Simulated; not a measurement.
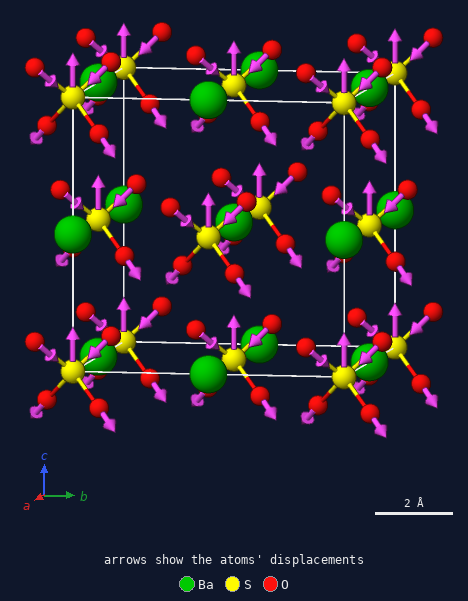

One vibrational mode of crystalline BaSO4 at the zone centre. The pink arrows are the displacements of the atoms (eigenvector over the root of the mass), of arbitrary overall length and sign. The picture is a ball-and-stick view of the conventional cell (4 times the calculation's cell), seen slightly off an axis. Lengths and directions refer to the drawn axes. Only the shorter bonds are drawn.

The calculation used DFT PBEsol, scalar-relativistic, plane waves, PAW. Settings: plane-wave cutoff 420 eV; k-point mesh 6 × 6 × 6; occupations gaussian; smearing width 0.05 eV; no spin polarisation.

Frequencies are those without the non-analytic (LO–TO) term.

**Describe the mode and give its frequency.**

This is the T₂ mode (triply degenerate; one member of the set is drawn) at 1104 cm⁻¹, the highest optical level (1 lower level is imaginary, so the structure is unstable), infrared- and Raman-active by symmetry. The Ba atoms hardly move; it stretches short O–S bonds (1.49 Å); the kinetic energy is shared as O 56 %, S 44 %.

The PBEsol phonon run behind this took 33 s on 2 threads of Arm Neoverse V1, with a peak memory of 0.45 GiB. Launch command: `dft run input.yaml --threads 2 --pin off --max-ram 5120MiB --backend cpu --events-out ev --progress --plain --runs-dir out`. The host was shared, so the time is rough. The program was a development build.
